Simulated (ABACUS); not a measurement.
## A series of single points on ZrC

System: ZrC (Fm-3m, 2 atoms in the cell).
Method: Kohn-Sham DFT of a periodic cell, PBEsol, PseudoDojo NC SR 0.4.1 PBEsol standard, no spin polarisation (ABACUS 3.10.1).

The 7 runs differ only in the geometry, by an even scaling of the cell at fixed fractional positions. The structure derives from an entry of the Crystallography Open Database.

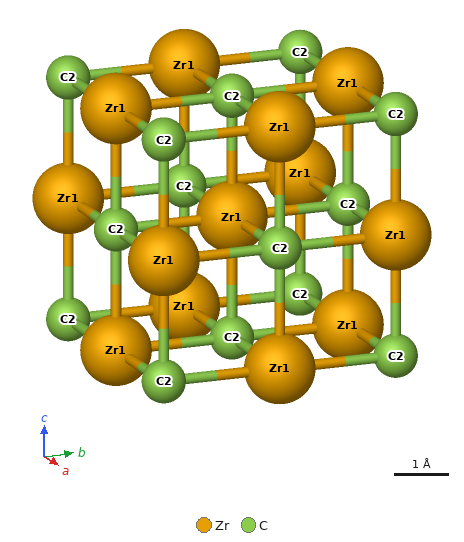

Figure 1. The structure of run 4 (ball-and-stick view of the cell 4 times as large as that of the calculation, set on its symmetry axes, seen slightly off an axis; atoms are numbered from 1 in the order of the input). An atom can appear more than once, as a periodic image.

### Input file of run 4
```
INPUT_PARAMETERS
suffix              ZrC
calculation         scf
basis_type          pw
pseudo_dir          ./
symmetry            1
dft_functional      pbesol
ecutwfc             82
pseudo_rcut         7
nspin               1
nbands              12
ks_solver           dav
smearing_method     fd
smearing_sigma      0.00367493
scf_thr             1e-08
scf_nmax            100
mixing_type         broyden
mixing_beta         0.7
cal_force           1
cal_stress          1
kpar                4
```

### File STRU of run 4
```
ATOMIC_SPECIES
Zr 91.2240 Zr.upf
C 12.0110 C.upf

LATTICE_CONSTANT
1.8897261246

LATTICE_VECTORS
0.0000000000 2.3650000000 2.3650000000
2.3650000000 0.0000000000 2.3650000000
2.3650000000 2.3650000000 0.0000000000

ATOMIC_POSITIONS
Direct

Zr
0.0
1
0.5000000000 0.5000000000 0.5000000000 1 1 1

C
0.0
1
0.0000000000 0.0000000000 0.0000000000 1 1 1
```

### File KPT of run 4
```
K_POINTS
0
Gamma
10 10 10 0 0 0
```

Command:
```bash
OMP_NUM_THREADS=1 mpirun -np 4 abacus > log
```

Run 2 differs from it as follows:
```diff
-0.0000000000 2.3650000000 2.3650000000
-2.3650000000 0.0000000000 2.3650000000
-2.3650000000 2.3650000000 0.0000000000
+0.0000000000 2.3330366223 2.3330366223
+2.3330366223 0.0000000000 2.3330366223
+2.3330366223 2.3330366223 0.0000000000
```

### Results, with one run withheld

| run | volume per atom (Å³) | free energy per atom, from the lowest run given (meV) | pressure (GPa) |
| --- | --- | --- | --- |
| 1 | 12.434 | 2.68 | 5.90 |
| 2 | 12.699 | ? | ? |
| 3 | 12.963 | 0.00 | −4.05 |
| 4 | 13.228 | 10.16 | −8.29 |
| 5 | 13.493 | 26.97 | −12.11 |
| 6 | 13.757 | 49.79 | −15.56 |
| 7 | 14.022 | 78.00 | −18.66 |

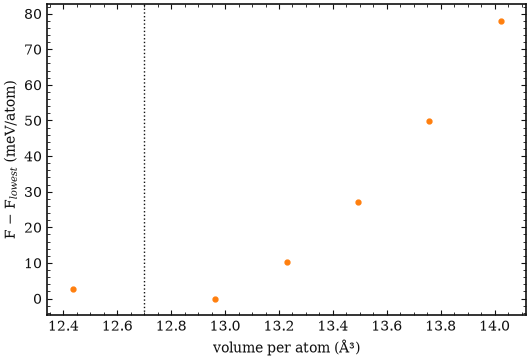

Figure 2. Free energy per atom of the runs given; the dotted line marks run 2.

Fit the runs given and predict run 2.

A cubic polynomial in V^(−2/3) (the Birch–Murnaghan form), fitted to the 6 runs given, misses them by at most 0.03 meV per atom. With x = V^(−2/3) − 0.17815 Å⁻², it reads F = 14.049 − 6500.5 x + 6.2455e+05 x² + 98140 x³ (meV per atom). At run 2 it gives −2.77 meV per atom, and the run itself gives −2.76. The slope of the fit gives a pressure −dF/dV of 0.72 GPa there, and the run prints 0.66 GPa. The two needn't agree exactly: the fit is approximate, and the printed stress carries an error of its own. The fit has its minimum at 12.738 Å³ per atom, where V d²F/dV² gives 235 GPa: the bulk modulus at this level, since symmetry fixes the shape and the positions.

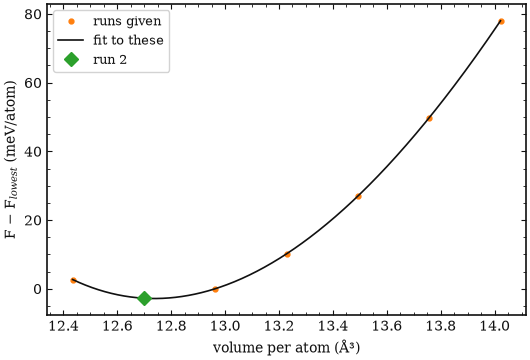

Figure 3. The fit and the withheld run.

### Some lines of the output (run 2)
```
[...]
                             Volume (A^3) = 25.3977
 E_Fermi        1.0392191948         14.1393025201
 E_Fermi        1.1675097231         15.8847847044
 E_Fermi        1.1245570539         15.3003836586
 E_Fermi        1.1188520248         15.2227627556
 E_Fermi        1.1204212253         15.2441128244
 E_Fermi        1.1208485784         15.2499272608
 E_Fermi        1.1206954108         15.2478433098
 E_KS(sigma->0) -113.3404021789      -1542.0752832448
 E_Fermi        1.1207220520         15.2482057813
 final etot is -1542.0765356 eV
 EFERMI = 15.248205781 eV
 TOTAL-PRESSURE: 6.628140 KBAR
 !FINAL_ETOT_IS -1542.0765355897171958 eV
```

Cost: 7 timed runs behind this (PBEsol equation of state; inputs of 2 atoms) took 5.8 to 8.8 s of wall time each (median 7.4 s), on 4 MPI ranks of Intel Xeon Platinum 8375C (Ice Lake). The hosts were shared with other jobs.
